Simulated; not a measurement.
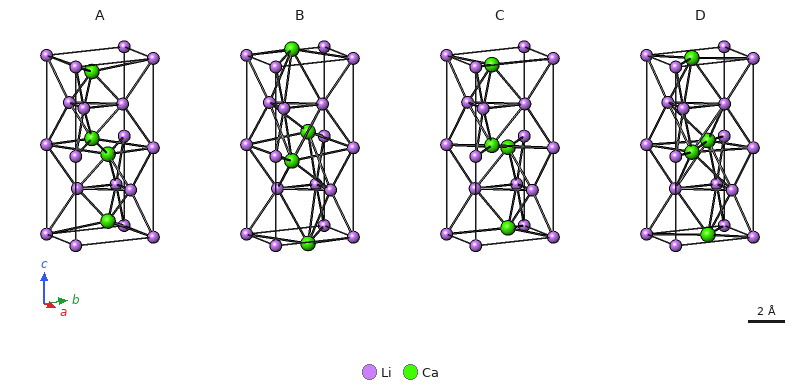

4 geometries from one relaxation of solid Li2Ca (set up in P6_3/mmc), in shuffled order. A ball-and-stick model of the cell of the calculation, seen slightly off an axis.

Computed with DFT, PBE, plane-wave PAW, default files, scalar-relativistic. Set-up: plane-wave cutoff 420 eV; k-point mesh 6 × 6 × 4; occupations fermi dirac; smearing width 0.05 eV; no spin polarisation; atoms relaxed in a fixed cell; force threshold 0.02 eV/Å; at most 60 steps.

**Order the frames from highest to lowest energy.**

A, C, D, B. They are steps 0, 2, 4, 8, at +503 meV per atom, +206 meV per atom, +81.0 meV per atom relative to the last. The largest moves, 1.28 Å, are those of Ca atoms. Largest moves by element: Ca 1.28 Å, Li 0.01 Å. The lattice vectors keep their values. Some distances before and after: Ca–Ca 6.391 → 3.829 Å, Ca–Li 2.631 → 3.667 Å, Ca–Li 4.476 → 3.673 Å, Li–Li 3.140 → 3.149 Å. The space group stays P6_3/mmc (No. 194). The energy falls by 503 meV per atom in 8 geometry steps. Largest force component: 2.8 eV/Å at the start, 0.0039 eV/Å at the end.

The run behind this (12 atoms in its input) needed 2.5 min of wall time on one thread of Arm Neoverse V1. The command was `dft run input.yaml --threads 1 --pin off --max-ram 2560MiB --backend cpu --events-out ev --progress --plain --runs-dir out`. The host was shared with other jobs. The program was a development build.
